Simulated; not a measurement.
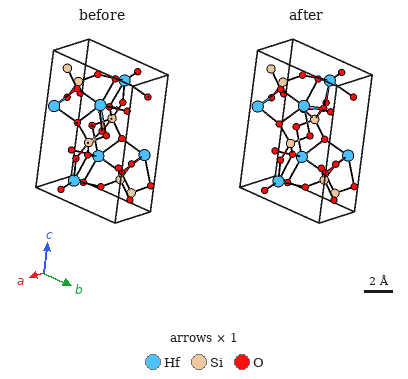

The structure of a defect cell of composition Hf₆Si₆O₂₅ before (left) and after (right) a relaxation, at one scale. The orange arrows give the displacements, at their true length.

Style: ball-and-stick. Shown: the cell of the calculation (origin shifted), slightly off an axis.

These are results of DFT PBE, scalar-relativistic, plane waves, PAW, not measurements. Settings: plane-wave cutoff 420 eV; k-point mesh 2 × 2 × 2; occupations gaussian; smearing width 0.02 eV; no spin polarisation; atoms relaxed in a fixed cell; force threshold 0.03 eV/Å; at most 40 steps.

Describe what moved and what it gained.

Answer. The energy falls by 4.908 eV per cell of the calculation in 23 accepted moves (25 points after the start). Largest force component: 7 eV/Å at the start, 0.015 eV/Å at the end. The line search rejected the trial steps at points 10, 21 of the run, counted from 0. An O atom moves most: 1.59 Å along [1 −1 3]. By element the largest moves are O 1.59 Å, Si 0.18 Å, Hf 0.08 Å. The cell stays as it was. Some distances before and after: O–Si 1.864 → 3.001 Å, Hf–O 2.816 → 2.239 Å, O–Si 1.627 → 1.989 Å, O–O 1.844 → 1.522 Å. Bonds break: O–Si (1.86 → 3.00 Å). Bond angles that change, for instance: O–Si–O 162.3° → 106.2°, O–Si–O 70.9° → 120.6°, Hf–O–Si 102.9° → 143.5°.

Limits of the set-up: the periodic images lie only 6.6 Å apart, so the values are limited by the cell's size.

Timing: the PBE relaxation behind this (37 atoms in its input) took 4.7 min on 8 threads of Arm Neoverse V1, with a peak memory of 2.9 GiB. The command was `dft run input.yaml --threads 8 --pin off --max-ram 16384MiB --backend cpu --events-out ev --progress --plain --runs-dir out`. The host was shared with other jobs. The program was a development build.
